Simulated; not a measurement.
# Zn$_{16}$HSe$_{16}$ (charge +1): geometry relaxation (part 2 of 4)

The same run, continued: Zn$_{16}$HSe$_{16}$ (defect cell, 33 atoms in the cell, total charge +1); DFT PBE, scalar-relativistic, plane waves, PAW, no spin polarisation; cutoff 420 eV, 2×2×2 k-mesh, Gaussian smearing of 0.01 eV. The structure derives from a Materials Project entry. It belongs to a series of runs on one base structure; here: H interstitial, charge +1, atoms relaxed at the host's cell.

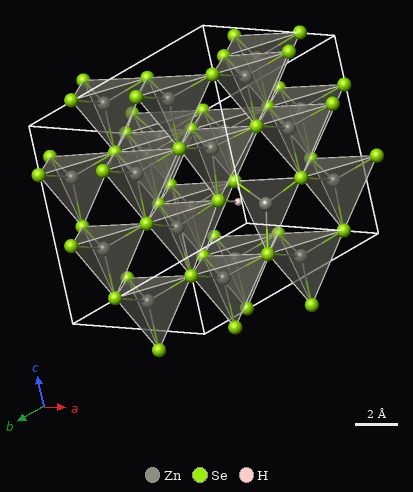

**Figure 1.** The geometry at step 16 of the log (polyhedral view of the cell of the calculation, seen at an oblique angle; polyhedra are completed across the faces of the cell).

Output, continued
```
--- Forces (eV/Å), atoms counted from 1 ---
  atom   1  Zn     0.00248100    -0.00385836     0.00207508
  atom   2  Zn     0.00267491     0.00207093    -0.00398632
  atom   3  Zn     0.00175305    -0.00032366     0.00188121
  atom   4  Zn    -0.00031102     0.00000137     0.00026949
  atom   5  Zn     0.00167168     0.00185144    -0.00034597
  atom   6  Zn    -0.00412846     0.00048903     0.00047557
  atom   7  Zn    -0.00030109     0.00032303     0.00002695
  atom   8  Zn     0.00207155    -0.00069050     0.00032403
  atom   9  Zn    -0.00235482     0.00118870     0.00118058
  atom  10  Zn    -0.00077132    -0.00040577    -0.00012732
  atom  11  Zn    -0.00071658    -0.00009253    -0.00041625
  atom  12  Zn    -0.00361628     0.00012140     0.00048199
  atom  13  Zn     0.00219569     0.00026536    -0.00074167
  atom  14  Zn     0.00080071    -0.00282475     0.00282213
  atom  15  Zn    -0.00158869    -0.00101452    -0.00103365
  atom  16  Zn     0.00078903     0.00290128    -0.00291621
  atom  17  Se    -0.00317690     0.00275884    -0.00257421
  atom  18  Se    -0.00323787    -0.00251255     0.00285240
  atom  19  Se     0.00200218     0.00151194     0.00107116
  atom  20  Se    -0.00141249     0.00152844    -0.00232983
  atom  21  Se     0.00195578     0.00105953     0.00146151
  atom  22  Se    -0.00303662    -0.00559579    -0.00541007
  atom  23  Se    -0.00143456    -0.00234331     0.00148932
  atom  24  Se     0.00429314    -0.00216194     0.00407881
  atom  25  Se     0.00593486     0.00327469     0.00317864
  atom  26  Se    -0.00310885     0.00112940    -0.00224932
  atom  27  Se    -0.00301788    -0.00225151     0.00116311
  atom  28  Se     0.00225714    -0.00938564    -0.00895679
  atom  29  Se     0.00450026     0.00429692    -0.00221041
  atom  30  Se     0.00140211    -0.00051789     0.00231826
  atom  31  Se    -0.00012639     0.00223098     0.00213904
  atom  32  Se     0.00144234     0.00238654    -0.00058345
  atom  33  H     -0.00594673     0.00454455     0.00454828
  max |Σ_I F_I| component: 6.11e-5 eV/Å
--- Charged-cell corrections in eV (Makov–Payne, q = +1.000 e, ε = 10.789) ---
  F (periodic)     = -140654.592798  (uncorrected; the corrections below are reported, never added to it)
  E_corr1          = +0.211852  (monopole, q²α_M/2εL)
  F Makov-Payne    = -140654.380946  (F + E_corr1; no measured alignment; for a localised charge, not one spread in a band: unchecked)
  no potential alignment in this run, which stands beside a crystal: run the host's input off dft write-host-input, and read the two finished runs by dft place-levels (neither reads a slab, a wire or a sheet, whose cell leaves a vacuum)
--- Band table (eV) ---
  k-point 0: bands = ["-41.2949", "-41.2317", "-41.2316", "-41.0964", "-41.0964", "-40.5469", "-40.5468", "-40.5451", "-40.5367", "-40.5366", ... 59 levels left out ..., "-40.3962", "-40.3958", "-40.3958", "-40.3954", "-40.3943", "-40.3919", "-40.3919", "-40.3903", "-40.3890", "-40.3890", "-40.3874", "-7.0600", "-6.4262", "-6.3854", "-6.3844", "-6.2029", "-5.9462", "-5.9445", "-5.9007", "-5.8634", "-5.8627", "-5.8502", "-5.8499", "-5.8487", "-5.8484", "-5.8424", "-5.8409", "-0.4604", "-0.3115",
      "-0.3114", "-0.2533", "-0.2530", "-0.1121", "-0.0381", "-0.0379", "-0.0148", "-0.0144", "-0.0133", "-0.0097", "-0.0025", "-0.0022", "0.0097", "0.0179", "0.0198", "0.0198", "0.0286", "0.0287", "0.0355", "0.0381", "0.0421", "0.0422", "0.0785", "0.0786", "0.0867", "0.0868", "0.0899", "0.0947", "0.1024", "0.1024", "0.1133", "0.1167", "0.1169", "0.1301", "0.1304", "0.1365", "0.1376", "0.1862", "0.1863", "0.1913",
      "0.2018", "0.2019", "0.2025", "0.2114", "0.2208", "0.2208", "0.2369", "0.2370", "0.2646", "0.2649", "0.2828", "0.2974", "0.3062", "0.3062", "0.3145", "0.3183", "0.3208", "0.3208", "0.3271", "0.3272", "0.3324", "0.3452", "0.3454", "0.3477", "0.3489", "0.3491", "0.3496", "0.3944", "0.3946", "0.4267", "0.4351", "0.4352", "0.4381", "0.4389", "0.4477", "0.4478", "0.4554", "0.4555", "0.9724", "1.7279",
      "1.8146", "1.8152", "1.8909", "1.8910", "1.8929", "1.9130", "1.9184", "1.9189", "1.9628", "1.9629", "2.7950", "3.3294", "3.3747", "3.3751", "3.4635", "3.8949", "3.8951", "3.9555", "3.9556", "4.0079", "4.0156", "4.0385", "4.0452", "4.0452", "4.1647", "4.1654", "4.5440", "4.7431", "4.7433", "4.7865", "4.7867", "4.8196", "4.8423", "4.8728", "4.8732", "4.9117", "4.9323", "4.9334", "5.6578", "5.8085",
      "5.8087", "5.9080", "5.9081", "5.9280", "5.9310", "5.9315", "8.6585", "8.9603", "9.0501", "9.0505", "9.2331", "9.7691", "10.0171", "10.0402", "10.0405", "10.0886", "10.0888", "10.1079", "10.1802", "10.1808", "10.3699", "10.3700", "11.2624", "11.5691", "11.7774", "11.7779", "11.8311", "11.8496", "11.8499", "12.0107", "12.0142", "12.0147", "12.0954", "12.0962", "12.2647", "12.7484", "12.7484", "12.7973", "12.7974", "12.7986",
      "12.8305", "12.8306", "12.8354", "12.8731", "12.9743", "12.9747", "13.2496", "13.6291", "13.6291", "13.7479", "13.8270"]
  k-point 1: bands = ["-41.2949", "-41.2317", "-41.2316", "-41.0964", "-41.0964", "-40.5469", "-40.5468", "-40.5451", "-40.5367", "-40.5366", ... 59 levels left out ..., "-40.3962", "-40.3958", "-40.3958", "-40.3954", "-40.3943", "-40.3919", "-40.3919", "-40.3903", "-40.3890", "-40.3890", "-40.3874", "-7.0655", "-6.5437", "-6.2351", "-6.2149", "-6.1747", "-6.1030", "-6.0119", "-6.0026", "-5.9988", "-5.9244", "-5.8625", "-5.8269", "-5.8262", "-5.7926", "-5.7455", "-5.7286", "-0.4606", "-0.3120",
      "-0.3119", "-0.2542", "-0.2537", "-0.1286", "-0.0527", "-0.0377", "-0.0284", "-0.0165", "-0.0160", "-0.0084", "-0.0044", "0.0083", "0.0105", "0.0165", "0.0257", "0.0335", "0.0342", "0.0486", "0.0495", "0.0524", "0.0549", "0.0573", "0.0595", "0.0649", "0.0711", "0.0745", "0.0754", "0.0851", "0.0878", "0.0948", "0.1046", "0.1092", "0.1145", "0.1363", "0.1377", "0.1456", "0.1487", "0.1701", "0.1904", "0.2018",
      "0.2151", "0.2323", "0.2350", "0.2402", "0.2474", "0.2557", "0.2559", "0.2630", "0.2683", "0.2770", "0.2800", "0.2939", "0.2987", "0.2995", "0.3041", "0.3072", "0.3077", "0.3109", "0.3152", "0.3182", "0.3232", "0.3266", "0.3301", "0.3381", "0.3396", "0.3473", "0.3482", "0.3534", "0.3568", "0.3625", "0.3696", "0.3729", "0.4548", "0.4710", "0.4835", "0.5054", "0.5253", "0.5256", "0.9537", "1.6105",
      "1.7159", "1.7430", "1.7822", "1.7959", "1.8628", "1.8708", "1.8905", "1.9345", "2.2651", "2.6216", "2.9676", "2.9920", "3.0854", "3.1291", "3.4262", "3.5347", "3.5395", "3.7686", "3.9507", "3.9684", "4.1055", "4.2647", "4.4817", "4.5295", "4.5679", "4.6096", "4.6520", "4.6785", "4.7108", "4.7185", "4.7360", "4.7385", "4.7692", "4.8162", "4.8486", "5.0243", "5.3077", "5.4013", "5.4217", "5.4641",
      "5.4999", "5.5102", "5.5105", "5.5990", "5.9164", "5.9365", "8.8182", "9.0053", "9.4461", "9.6232", "9.6571", "9.6762", "9.9392", "10.0951", "10.2953", "10.3002", "10.3325", "10.4253", "10.4522", "10.4677", "10.6387", "10.6907", "10.8740", "10.9587", "11.0528", "11.0836", "11.2477", "11.2666", "11.3915", "11.4642", "11.9656", "12.2211", "12.2843", "12.3317", "12.3791", "12.3934", "12.5022", "12.5338", "12.6723", "12.8035",
      "12.8929", "12.9119", "12.9940", "13.0052", "13.0604", "13.0673", "13.0973", "13.1531", "13.1537", "13.2055", "13.2098"]
  k-point 2: bands = ["-41.2949", "-41.2317", "-41.2316", "-41.0964", "-41.0964", "-40.5469", "-40.5468", "-40.5451", "-40.5367", "-40.5366", ... 59 levels left out ..., "-40.3962", "-40.3958", "-40.3958", "-40.3954", "-40.3943", "-40.3919", "-40.3919", "-40.3903", "-40.3890", "-40.3890", "-40.3874", "-7.0655", "-6.5437", "-6.2351", "-6.2149", "-6.1747", "-6.1030", "-6.0119", "-6.0026", "-5.9987", "-5.9244", "-5.8625", "-5.8269", "-5.8262", "-5.7926", "-5.7455", "-5.7286", "-0.4606", "-0.3120",
      "-0.3119", "-0.2542", "-0.2537", "-0.1286", "-0.0527", "-0.0377", "-0.0284", "-0.0165", "-0.0160", "-0.0084", "-0.0044", "0.0083", "0.0105", "0.0165", "0.0257", "0.0335", "0.0342", "0.0486", "0.0495", "0.0524", "0.0549", "0.0573", "0.0595", "0.0649", "0.0711", "0.0745", "0.0754", "0.0851", "0.0879", "0.0948", "0.1046", "0.1092", "0.1145", "0.1363", "0.1377", "0.1456", "0.1487", "0.1701", "0.1904", "0.2018",
      "0.2151", "0.2323", "0.2350", "0.2402", "0.2474", "0.2557", "0.2559", "0.2630", "0.2683", "0.2770", "0.2800", "0.2939", "0.2987", "0.2995", "0.3041", "0.3072", "0.3077", "0.3108", "0.3152", "0.3182", "0.3232", "0.3266", "0.3301", "0.3381", "0.3396", "0.3473", "0.3482", "0.3534", "0.3568", "0.3625", "0.3696", "0.3729", "0.4548", "0.4710", "0.4835", "0.5054", "0.5253", "0.5256", "0.9537", "1.6105",
      "1.7160", "1.7430", "1.7822", "1.7959", "1.8628", "1.8707", "1.8905", "1.9345", "2.2651", "2.6216", "2.9676", "2.9920", "3.0854", "3.1291", "3.4262", "3.5347", "3.5395", "3.7686", "3.9507", "3.9684", "4.1055", "4.2647", "4.4817", "4.5295", "4.5679", "4.6096", "4.6520", "4.6785", "4.7108", "4.7185", "4.7360", "4.7385", "4.7692", "4.8162", "4.8486", "5.0243", "5.3078", "5.4013", "5.4217", "5.4641",
      "5.4999", "5.5102", "5.5105", "5.5990", "5.9164", "5.9365", "8.8182", "9.0053", "9.4461", "9.6232", "9.6571", "9.6762", "9.9392", "10.0951", "10.2953", "10.3002", "10.3325", "10.4253", "10.4522", "10.4677", "10.6387", "10.6907", "10.8740", "10.9587", "11.0528", "11.0835", "11.2477", "11.2666", "11.3915", "11.4642", "11.9656", "12.2211", "12.2843", "12.3317", "12.3791", "12.3934", "12.5022", "12.5338", "12.6723", "12.8036",
      "12.8929", "12.9119", "12.9940", "13.0052", "13.0604", "13.0673", "13.0973", "13.1531", "13.1538", "13.2055", "13.2097"]
  k-point 3: bands = ["-41.2949", "-41.2317", "-41.2316", "-41.0964", "-41.0964", "-40.5469", "-40.5468", "-40.5451", "-40.5367", "-40.5366", ... 59 levels left out ..., "-40.3962", "-40.3958", "-40.3958", "-40.3954", "-40.3943", "-40.3919", "-40.3919", "-40.3903", "-40.3890", "-40.3890", "-40.3874", "-7.0655", "-6.5437", "-6.2339", "-6.2157", "-6.1756", "-6.1027", "-6.0116", "-6.0029", "-5.9983", "-5.9248", "-5.8624", "-5.8272", "-5.8254", "-5.7934", "-5.7450", "-5.7287", "-0.4606", "-0.3120",
      "-0.3119", "-0.2540", "-0.2539", "-0.1286", "-0.0528", "-0.0375", "-0.0283", "-0.0166", "-0.0160", "-0.0086", "-0.0043", "0.0082", "0.0104", "0.0163", "0.0256", "0.0337", "0.0343", "0.0486", "0.0495", "0.0525", "0.0549", "0.0575", "0.0595", "0.0652", "0.0709", "0.0746", "0.0753", "0.0851", "0.0879", "0.0945", "0.1045", "0.1092", "0.1145", "0.1361", "0.1378", "0.1457", "0.1488", "0.1700", "0.1906", "0.2017",
      "0.2150", "0.2323", "0.2349", "0.2402", "0.2474", "0.2557", "0.2558", "0.2629", "0.2684", "0.2770", "0.2801", "0.2939", "0.2987", "0.2994", "0.3041", "0.3071", "0.3078", "0.3109", "0.3153", "0.3180", "0.3234", "0.3266", "0.3302", "0.3381", "0.3395", "0.3475", "0.3480", "0.3535", "0.3566", "0.3626", "0.3696", "0.3729", "0.4548", "0.4711", "0.4833", "0.5053", "0.5254", "0.5256", "0.9538", "1.6105",
      "1.7165", "1.7425", "1.7817", "1.7962", "1.8637", "1.8706", "1.8902", "1.9342", "2.2650", "2.6219", "2.9674", "2.9920", "3.0854", "3.1293", "3.4259", "3.5345", "3.5399", "3.7686", "3.9508", "3.9683", "4.1054", "4.2651", "4.4815", "4.5299", "4.5677", "4.6095", "4.6518", "4.6781", "4.7109", "4.7183", "4.7357", "4.7386", "4.7692", "4.8161", "4.8489", "5.0241", "5.3084", "5.4011", "5.4217", "5.4642",
      "5.4998", "5.5099", "5.5111", "5.5988", "5.9164", "5.9364", "8.8181", "9.0055", "9.4461", "9.6229", "9.6569", "9.6764", "9.9393", "10.0950", "10.2953", "10.3002", "10.3327", "10.4253", "10.4520", "10.4675", "10.6387", "10.6908", "10.8742", "10.9583", "11.0524", "11.0834", "11.2478", "11.2661", "11.3918", "11.4649", "11.9660", "12.2213", "12.2842", "12.3316", "12.3793", "12.3935", "12.5019", "12.5335", "12.6717", "12.8036",
      "12.8934", "12.9119", "12.9937", "13.0048", "13.0605", "13.0675", "13.0974", "13.1534", "13.1541", "13.2051", "13.2095"]
--- Relaxed structure (16 steps of the walk, 16 accepted, 0 SCFs on fresh bases) ---
  F+E_penalty+E_count = -140654.59279830 eV   max|allowed force component| = 9.384e-3 eV/Å
  atoms:
    - { symbol: Zn, position: [0.2518429760288461, 0.25869605486915864, 0.5240981793835429] }
    - { symbol: Zn, position: [0.25184238303897793, 0.5250395285264864, 0.25775762355857745] }
    - { symbol: Zn, position: [0.2511370710006991, 0.7563879724277676, 0.0030211276819956945] }
    - { symbol: Zn, position: [0.004221333099309166, 0.2587560393140576, 0.7594400497127987] }
    - { symbol: Zn, position: [0.25113580341507086, 0.003960125119075619, 0.7554448322441538] }
    - { symbol: Zn, position: [0.009009899964658445, 0.5121463597734747, 0.5112059061433285] }
    - { symbol: Zn, position: [0.00422158988196647, 0.7603814434642806, 0.2578153740867499] }
    - { symbol: Zn, position: [0.7555248629792579, 0.2587477205439246, 0.0043465998791198945] }
    - { symbol: Zn, position: [0.9855619536642402, 0.9923746597520586, 0.991433319498475] }
    - { symbol: Zn, position: [0.753471335320535, 0.5062666912794042, 0.7601308367208848] }
    - { symbol: Zn, position: [0.7534698162373209, 0.7610701747757151, 0.5053249464014619] }
    - { symbol: Zn, position: [0.5739633636672958, 0.2586713750619401, 0.257732373565294] }
    - { symbol: Zn, position: [0.7555226969368125, 0.005288610363682972, 0.2578079756641741] }
    - { symbol: Zn, position: [0.5059399976587367, 0.5135422894180706, 0.010282467513490842] }
    - { symbol: Zn, position: [0.5025564375698681, 0.7570715124420362, 0.7561303412816953] }
    - { symbol: Zn, position: [0.5059408953942759, 0.011226877928703574, 0.5126019696511585] }
    - { symbol: Se, position: [4.141225323373021e-5, 0.2587171900073707, 0.5090946945331528] }
    - { symbol: Se, position: [4.2425143800844944e-5, 0.5100353157432911, 0.25777698975751795] }
    - { symbol: Se, position: [0.003761962910344252, 0.7574406712935557, 0.0072514034264247185] }
    - { symbol: Se, position: [0.7554230554642858, 0.2587382452115555, 0.7575741140560239] }
    - { symbol: Se, position: [0.003760835232609172, 0.008191129893405036, 0.7564981194423306] }
    - { symbol: Se, position: [0.7596953740795059, 0.5145799757444507, 0.5136413123597564] }
    - { symbol: Se, position: [0.7554214322681183, 0.7585142651749126, 0.25779583304817844] }
    - { symbol: Se, position: [0.5038585388206288, 0.25875822661869863, 0.0018891393366414627] }
    - { symbol: Se, position: [0.7487320813541807, 0.007451706573572081, 0.006510403719324265] }
    - { symbol: Se, position: [0.5050203615526692, 0.5094254368978393, 0.7590319985730013] }
    - { symbol: Se, position: [0.5050207309704502, 0.7599754286613016, 0.5084859736873092] }
    - { symbol: Se, position: [0.21321758588617762, 0.2585814235813001, 0.2576470255303277] }
    - { symbol: Se, position: [0.5038587218323299, 0.002833113351921837, 0.25781954599794893] }
    - { symbol: Se, position: [0.25433826754563527, 0.5093128152044658, 0.007090220133724415] }
    - { symbol: Se, position: [0.2556424441809096, 0.7589488474479487, 0.7580075292835489] }
    - { symbol: Se, position: [0.2543381087370712, 0.008030728720278144, 0.5083714761866072] }
    - { symbol: H, position: [0.3632009582101804, 0.25837094351429635, 0.2574377491412808] }
```

Run time: a run of the PBE relaxation behind this (33 atoms in its input) needed 5.2 min (wall time) on 4 threads of Intel Xeon 6975P-C (Granite Rapids), with a peak memory of 3.8 GiB. Command: `dft run input.yaml --threads 4 --pin off --max-ram 10240MiB --backend cpu --events-out ev --progress --plain --runs-dir out`. The machine was shared, so the time is rough. The program was a development build.
